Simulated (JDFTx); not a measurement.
**Geometry relaxation, with input and output: ScF3 (part 1 of 2)**

System: ScF3 (Pm-3m, 4 atoms in the cell).
Method: Kohn-Sham DFT of a periodic cell, r2SCAN, SG15-PBE-1.2, no spin polarisation (JDFTx 1.7.0 (patched build)).

The structure derives from an entry of the Crystallography Open Database.

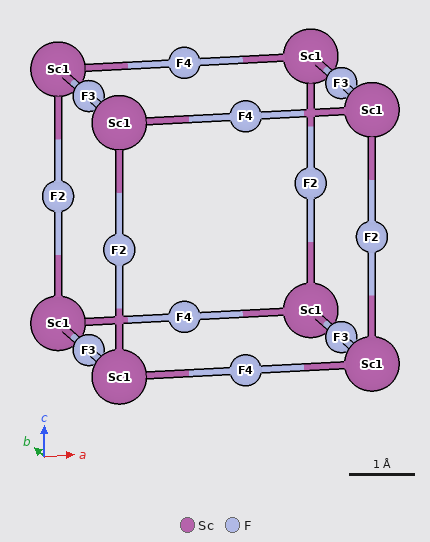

**Figure 1.** The starting structure (ball-and-stick view of the cell of the calculation, seen slightly off an axis; atoms are numbered from 1 in the order of the input). An atom can appear more than once, as a periodic image.

### Key numbers

| quantity | value |
| --- | --- |
| outcome | converged |
| space group (tolerance 0.01 Å) | Pm-3m (221) |
| electrons treated | 32 |
| free energy | −3211.9088 eV |
| gap on the k-point mesh | 7.36 eV |
| pressure | 0.01 GPa |
| final volume | 65.41 Å³ |
| largest force (length of the vector) at the end | under 0.001 eV/Å |
| final cell | a = 4.029 Å, b = 4.029 Å, c = 4.029 Å, α = 90.00°, β = 90.00°, γ = 90.00° |
| hardware | 2 threads of Intel Xeon (Granite Rapids), 32 GiB of memory available, shared host |

Points of doubt noted for this run: coarse mesh; metagga forces on grid.

### The input
```
lattice \
    7.5824315888     0.0000000000     0.0000000000 \
    0.0000000000     7.5824315888     0.0000000000 \
    0.0000000000     0.0000000000     7.5824315888
coords-type Cartesian
ion Sc     0.0000000000     0.0000000000     0.0000000000 1
ion F      0.0000000000     0.0000000000     3.7912157944 1
ion F      0.0000000000     3.7912157944     0.0000000000 1
ion F      3.7912157944     0.0000000000     0.0000000000 1

ion-species pseudo/Sc.upf
ion-species pseudo/F.upf
elec-cutoff 50 400
elec-ex-corr mgga-x-r2scan mgga-c-r2scan
kpoint-folding 3 3 3
elec-smearing Fermi 0.0018374661
elec-n-bands 23
electronic-SCF nIterations 100 energyDiffThreshold 1e-09
electronic-minimize nIterations 30 energyDiffThreshold 1e-7
forces-output-coords Cartesian
lattice-minimize nIterations 40 energyDiffThreshold 1e-6

dump-name run.$VAR
dump End Ecomponents EigStats BandEigs Kpoints Forces Stress
```

Launch command:
```bash
jdftx -c 2 -i ScF3.in -o ScF3.out
```

### Output
```
*************** JDFTx 1.7.0 (patched build) ***************

Input parsed successfully to the following command list (including defaults):
[... the input with its defaults ...]

---------- Setting up symmetries ----------

Found 48 point-group symmetries of the bravais lattice
Found 48 space-group symmetries with basis
Applied RMS atom displacement 0 bohrs to make symmetries exact.

---------- Initializing the Grid ----------
R =
[      7.58243            0            0  ]
[            0      7.58243            0  ]
[            0            0      7.58243  ]
unit cell volume = 435.939
G =
[    0.82865          0          0  ]
[          0    0.82865          0  ]
[          0          0    0.82865  ]
Minimum fftbox size, Smin = [  72  72  72  ]
Chosen fftbox size, S = [  72  72  72  ]

---------- Initializing tighter grid for wavefunction operations ----------
R =
[      7.58243            0            0  ]
[            0      7.58243            0  ]
[            0            0      7.58243  ]
unit cell volume = 435.939
G =
[    0.82865          0          0  ]
[          0    0.82865          0  ]
[          0          0    0.82865  ]
Minimum fftbox size, Smin = [  52  52  52  ]
Chosen fftbox size, S = [  54  54  54  ]

---------- Exchange Correlation functional ----------
Initialized LibXC exchange functional 'Re-regularized SCAN exchange by Furness et al'
Initialized LibXC correlation functional 'Re-regularized SCAN correlation by Furness et al'

---------- Setting up pseudopotentials ----------
Width of ionic core gaussian charges (only for fluid interactions / plotting) set to 0

Reading pseudopotential file 'pseudo/Sc.upf':
  'Sc' pseudopotential, 'PBE' functional
  Generated using ONCVPSP code by D. R. Hamann
  11 valence electrons, 0 orbitals, 6 projectors, 602 radial grid points, with lMax = 2
  Core radius for overlap checks: 2.43 bohrs.

Reading pseudopotential file 'pseudo/F.upf':
  'F' pseudopotential, 'PBE' functional
  Generated using ONCVPSP code by D. R. Hamann
  7 valence electrons, 0 orbitals, 4 projectors, 602 radial grid points, with lMax = 1
  Core radius for overlap checks: 1.46 bohrs.

Initialized 2 species with 4 total atoms.

Folded 1 k-points by 3x3x3 to 27 k-points.

---------- Setting up k-points, bands, fillings ----------
Reduced to 4 k-points under symmetry.
Computing the number of bands and number of electrons
Calculating initial fillings.
nElectrons:  32.000000   nBands: 23   nStates: 4

----- Setting up reduced wavefunction bases (one per k-point) -----
average nbasis = 7366.407 , ideal nbasis = 7361.639

---------- Setting up ewald sum ----------
Optimum gaussian width for ewald sums = 2.400906 bohr.
Real space sum over 1331 unit cells with max indices [  5  5  5  ]
Reciprocal space sum over 2197 terms with max indices [  6  6  6  ]

---------- Allocating electronic variables ----------
Initializing wave functions:  (No orbitals for LCAO)  bandwidth-limited random numbers

--------- Lattice Minimization ---------

Setting the auxilliary hamiltonian equal to the subspace hamiltonian.

-------- Electronic minimization -----------
Will mix electronic and kinetic density at each iteration.
	FillingsUpdate:  mu: +1.228064642  nElectrons: 32.000000
	FillingsUpdate:  mu: -1.131720745  nElectrons: 32.000000
SCF: Cycle:  0   F: -106.066612203800148   dF: -5.145e+01   |Residual|: 5.424e+00   |deigs|: 2.140e+00
	FillingsUpdate:  mu: -1.386422084  nElectrons: 32.000000
SCF: Cycle:  1   F: -114.174183691952280   dF: -8.108e+00   |Residual|: 1.038e+01   |deigs|: 4.000e-01
	FillingsUpdate:  mu: -1.917751089  nElectrons: 32.000000
SCF: Cycle:  2   F: -111.735809445792185   dF: +2.438e+00   |Residual|: 1.974e+01   |deigs|: 5.411e-01
	FillingsUpdate:  mu: -0.727624321  nElectrons: 32.000000
SCF: Cycle:  3   F: -74.330115183264311   dF: +3.741e+01   |Residual|: 1.258e+01   |deigs|: 1.276e+00
	FillingsUpdate:  mu: -0.256882863  nElectrons: 32.000000
SCF: Cycle:  4   F: -116.625129475430271   dF: -4.230e+01   |Residual|: 1.175e+01   |deigs|: 6.059e-01
	FillingsUpdate:  mu: -3.386438020  nElectrons: 32.000000
SCF: Cycle:  5   F: +229.463128525076428   dF: +3.461e+02   |Residual|: 5.105e+01   |deigs|: 3.268e+01
	FillingsUpdate:  mu: +0.195660222  nElectrons: 32.000000
SCF: Cycle:  6   F: -32.044681014441963   dF: -2.615e+02   |Residual|: 1.283e+01   |deigs|: 3.177e+01
	FillingsUpdate:  mu: -670.081677944  nElectrons: 32.000000
SCF: Cycle:  7   F: +539.029684555994663   dF: +5.711e+02   |Residual|: 1.162e+02   |deigs|: 6.818e+02
	FillingsUpdate:  mu: +2.069180985  nElectrons: 32.000000
SCF: Cycle:  8   F: -0.406743530269763   dF: -5.394e+02   |Residual|: 1.168e+01   |deigs|: 6.834e+02
	FillingsUpdate:  mu: -28.855968770  nElectrons: 32.000000
SCF: Cycle:  9   F: +361.446807113616103   dF: +3.619e+02   |Residual|: 7.202e+01   |deigs|: 1.048e+02
	FillingsUpdate:  mu: +1.322961798  nElectrons: 32.000000
SCF: Cycle: 10   F: -58.919187808777444   dF: -4.204e+02   |Residual|: 8.714e+00   |deigs|: 1.053e+02
	FillingsUpdate:  mu: +0.045304252  nElectrons: 32.000000
SCF: Cycle: 11   F: -110.779863528608288   dF: -5.186e+01   |Residual|: 1.035e+00   |deigs|: 1.255e+00
	FillingsUpdate:  mu: -0.429769223  nElectrons: 32.000000
SCF: Cycle: 12   F: -116.267335043055652   dF: -5.487e+00   |Residual|: 8.187e+00   |deigs|: 3.995e-01
	FillingsUpdate:  mu: -0.334613868  nElectrons: 32.000000
SCF: Cycle: 13   F: -116.281645150580871   dF: -1.431e-02   |Residual|: 1.084e+01   |deigs|: 1.318e-01
	FillingsUpdate:  mu: -0.300928053  nElectrons: 32.000000
SCF: Cycle: 14   F: -115.952968786097898   dF: +3.287e-01   |Residual|: 1.139e+01   |deigs|: 5.776e-02
	FillingsUpdate:  mu: -0.284303327  nElectrons: 32.000000
SCF: Cycle: 15   F: -115.876061446051992   dF: +7.691e-02   |Residual|: 1.060e+01   |deigs|: 3.453e-02
	FillingsUpdate:  mu: -0.342432536  nElectrons: 32.000000
SCF: Cycle: 16   F: -115.607356081349764   dF: +2.687e-01   |Residual|: 1.262e+01   |deigs|: 7.531e-02
	FillingsUpdate:  mu: -0.320838549  nElectrons: 32.000000
SCF: Cycle: 17   F: -115.757475237607309   dF: -1.501e-01   |Residual|: 9.527e+00   |deigs|: 4.761e-02
	FillingsUpdate:  mu: -0.269552426  nElectrons: 32.000000
SCF: Cycle: 18   F: -116.095356028276242   dF: -3.379e-01   |Residual|: 9.146e+00   |deigs|: 6.245e-02
	FillingsUpdate:  mu: -0.200000000  nElectrons: 32.000000
SCF: Cycle: 19   F: -116.467400939064063   dF: -3.720e-01   |Residual|: 9.076e+00   |deigs|: 6.897e-02
	FillingsUpdate:  mu: -0.171282614  nElectrons: 32.000000
SCF: Cycle: 20   F: -116.829725956931398   dF: -3.623e-01   |Residual|: 8.188e+00   |deigs|: 5.117e-02
	FillingsUpdate:  mu: -0.000000000  nElectrons: 32.000000
SCF: Cycle: 21   F: -117.909805619991360   dF: -1.080e+00   |Residual|: 1.276e+00   |deigs|: 2.821e-01
	FillingsUpdate:  mu: +0.100000000  nElectrons: 32.000000
SCF: Cycle: 22   F: -118.032064754947100   dF: -1.223e-01   |Residual|: 8.064e-01   |deigs|: 1.326e-01
	FillingsUpdate:  mu: -0.000000000  nElectrons: 32.000000
SCF: Cycle: 23   F: -118.031922248162658   dF: +1.425e-04   |Residual|: 3.523e-01   |deigs|: 3.074e-02
	FillingsUpdate:  mu: +0.100000000  nElectrons: 32.000000
SCF: Cycle: 24   F: -118.034904519897083   dF: -2.982e-03   |Residual|: 1.805e-01   |deigs|: 8.720e-03
	FillingsUpdate:  mu: +0.100000000  nElectrons: 32.000000
SCF: Cycle: 25   F: -118.035256704766141   dF: -3.522e-04   |Residual|: 6.116e-02   |deigs|: 4.749e-03
	FillingsUpdate:  mu: +0.100000000  nElectrons: 32.000000
SCF: Cycle: 26   F: -118.035317415178753   dF: -6.071e-05   |Residual|: 4.865e-02   |deigs|: 7.334e-03
	FillingsUpdate:  mu: +0.100000000  nElectrons: 32.000000
SCF: Cycle: 27   F: -118.035350100999523   dF: -3.269e-05   |Residual|: 1.098e-02   |deigs|: 1.861e-03
	FillingsUpdate:  mu: +0.100000000  nElectrons: 32.000000
SCF: Cycle: 28   F: -118.035350399680638   dF: -2.987e-07   |Residual|: 1.176e-02   |deigs|: 4.115e-04
	FillingsUpdate:  mu: +0.100000000  nElectrons: 32.000000
SCF: Cycle: 29   F: -118.035353297687408   dF: -2.898e-06   |Residual|: 4.248e-03   |deigs|: 7.770e-04
	FillingsUpdate:  mu: +0.100000000  nElectrons: 32.000000
SCF: Cycle: 30   F: -118.035353512852652   dF: -2.152e-07   |Residual|: 3.834e-04   |deigs|: 1.288e-04
	FillingsUpdate:  mu: +0.100000000  nElectrons: 32.000000
SCF: Cycle: 31   F: -118.035353537475942   dF: -2.462e-08   |Residual|: 2.405e-04   |deigs|: 2.871e-05
	FillingsUpdate:  mu: +0.100000000  nElectrons: 32.000000
SCF: Cycle: 32   F: -118.035353545753352   dF: -8.277e-09   |Residual|: 1.990e-04   |deigs|: 1.556e-05
	FillingsUpdate:  mu: +0.100000000  nElectrons: 32.000000
SCF: Cycle: 33   F: -118.035353547456737   dF: -1.703e-09   |Residual|: 1.301e-04   |deigs|: 6.647e-06
	FillingsUpdate:  mu: +0.100000000  nElectrons: 32.000000
SCF: Cycle: 34   F: -118.035353547880590   dF: -4.239e-10   |Residual|: 5.162e-05   |deigs|: 2.944e-06
	FillingsUpdate:  mu: +0.100000000  nElectrons: 32.000000
SCF: Cycle: 35   F: -118.035353548074255   dF: -1.937e-10   |Residual|: 1.627e-05   |deigs|: 2.114e-06
SCF: Converged (|Delta E|<1.000000e-09 for 2 iters).

Setting wave functions to eigenvectors of Hamiltonian
# Lattice vectors:
R =
[      7.58243            0            0  ]
[            0      7.58243            0  ]
[            0            0      7.58243  ]
unit cell volume = 435.939

# Strain tensor in Cartesian coordinates:
[            0            0            0  ]
[            0            0            0  ]
[            0            0            0  ]

# Stress tensor in Cartesian coordinates [Eh/a0^3]:
[ -4.34201e-05            0            0  ]
[            0 -4.34201e-05            0  ]
[            0            0 -4.34201e-05  ]

# Ionic positions in cartesian coordinates:
ion Sc   0.000000000000000   0.000000000000000   0.000000000000000 1
ion F   0.000000000000000   0.000000000000000   3.791215794400000 1
ion F   0.000000000000000   3.791215794400000   0.000000000000000 1
ion F   3.791215794400000   0.000000000000000   0.000000000000000 1

# Forces in Cartesian coordinates:
force Sc   0.000000000000000   0.000000000000000  -0.000000000000000 1
force F  -0.000000000000000   0.000000000000000   0.000000000000000 1
force F  -0.000000000000000   0.000000000000000  -0.000000000000000 1
force F   0.000000000000000   0.000000000000000   0.000000000000000 1

# Energy components:
   Eewald =      -64.3578361523674118
       EH =       45.4446111918955751
     Eloc =     -129.0275740711016397
      Enl =      -13.7400268292586141
      Exc =      -20.0434485136516294
       KE =       63.6889208264094862
-------------------------------------
     Etot =     -118.0353535480742551

LatticeMinimize: Iter:   0  F: -118.035353548074255  |grad|_K:  4.324e-03

-------- Electronic minimization -----------
Will mix electronic and kinetic density at each iteration.
	FillingsUpdate:  mu: +0.100000000  nElectrons: 32.000000
	FillingsUpdate:  mu: +0.100000000  nElectrons: 32.000000
SCF: Cycle:  0   F: -118.035360962230897   dF: -5.273e-06   |Residual|: 2.505e-02   |deigs|: 1.184e-06
	FillingsUpdate:  mu: +0.100000000  nElectrons: 32.000000
SCF: Cycle:  1   F: -118.035370296624265   dF: -9.334e-06   |Residual|: 6.916e-03   |deigs|: 5.248e-04
	FillingsUpdate:  mu: +0.100000000  nElectrons: 32.000000
SCF: Cycle:  2   F: -118.035371203526552   dF: -9.069e-07   |Residual|: 1.320e-03   |deigs|: 2.165e-04
	FillingsUpdate:  mu: +0.100000000  nElectrons: 32.000000
SCF: Cycle:  3   F: -118.035371387513123   dF: -1.840e-07   |Residual|: 5.342e-04   |deigs|: 7.359e-05
	FillingsUpdate:  mu: +0.100000000  nElectrons: 32.000000
SCF: Cycle:  4   F: -118.035371409893273   dF: -2.238e-08   |Residual|: 3.657e-04   |deigs|: 8.219e-06
	FillingsUpdate:  mu: +0.100000000  nElectrons: 32.000000
SCF: Cycle:  5   F: -118.035371414655245   dF: -4.762e-09   |Residual|: 7.021e-05   |deigs|: 9.905e-06
	FillingsUpdate:  mu: +0.100000000  nElectrons: 32.000000
SCF: Cycle:  6   F: -118.035371416142567   dF: -1.487e-09   |Residual|: 1.420e-04   |deigs|: 5.658e-06
	FillingsUpdate:  mu: +0.100000000  nElectrons: 32.000000
SCF: Cycle:  7   F: -118.035371416505569   dF: -3.630e-10   |Residual|: 7.419e-05   |deigs|: 2.349e-06
	FillingsUpdate:  mu: +0.100000000  nElectrons: 32.000000
SCF: Cycle:  8   F: -118.035371416613231   dF: -1.077e-10   |Residual|: 7.683e-06   |deigs|: 2.747e-06
SCF: Converged (|Delta E|<1.000000e-09 for 2 iters).

Setting wave functions to eigenvectors of Hamiltonian
LatticeMinimize: 	Wolfe criterion not satisfied: alpha: 1  (E-E0)/|gdotd0|: -0.955769  gdotd/gdotd0: 0.91667 (taking cubic step)
```
